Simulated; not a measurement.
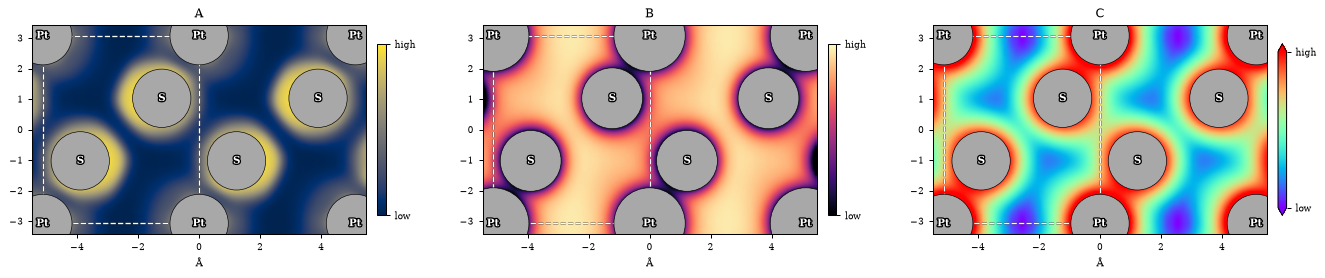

PtS2: 3 fields on the (110) plane of the conventional cell, with unlabelled colour scales. Grey discs cover the atomic cores.

Space group P-3m1; a cell that goes back to a database of computed crystals (as listed there, or changed since), not necessarily the ambient phase; started from the database structure prototype, which need not be the ambient phase; not relaxed (largest force 0.3 eV/Å); computed pressure about −4 GPa in this cell.

These are results of an electronic-structure code, DFT, LDA, plane waves, PAW, not measurements.

> The panels show electron localisation function, electrostatic potential energy of an electron and valence pseudo-density in some order. Assign them.

Panel A: electron localisation function. Panel B: electrostatic potential energy of an electron (low next to the atoms, rising into the space between them). Panel C: valence pseudo-density. From the grid: Pt–S (2.39 Å): ρ is about 0.67 e/Å³ halfway; the ELF peaks at about 0.90 in the valence shell of S, 0.8 Å from its nucleus, and is about 0.45 at the midpoint.

Time and hardware: the LDA single point behind this (3 atoms in its input) took 3 s (wall time) on 2 threads of AMD EPYC 7R13 (Zen 3), with a peak memory of 0.5 GiB. The host was shared with other jobs. The program was a development build.
